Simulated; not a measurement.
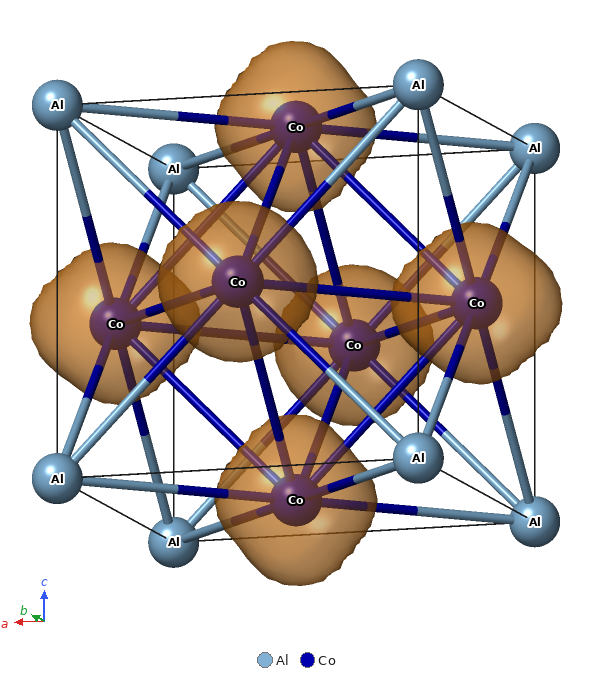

*AlCo3. Isosurface of the spin density at +0.15 e/Å³ (orange), seen at an oblique angle. Sticks mark near contacts.*

Space group Pm-3m; a cell that goes back to a database of computed crystals (as listed there, or changed since), not necessarily the ambient phase; computed pressure about −7 GPa in this cell; spin-polarised.

All numbers below come from DFT PBEsol, scalar-relativistic, plane waves, PAW.

Core electrons are frozen (PAW), and the valence fields are smoothed inside the atomic spheres.

Where is the spin, and how is it ordered?

The largest spin moments sit on Co: +1.3 μB (×3) in one cell of 4 atoms, with smaller moments on other sites: Al (up to −0.06 μB): parallel main moments (a ferromagnetic arrangement) in this solution. The cell of the calculation (4 atoms) carries 3.9 μB of net spin moment.

The PBEsol single point behind this (4 atoms in its input) took 55 s on one thread of Intel Xeon at 2.5 GHz (Skylake/Cascade Lake), with a peak memory of 0.53 GiB. The host was shared with other jobs. The program was a development build.
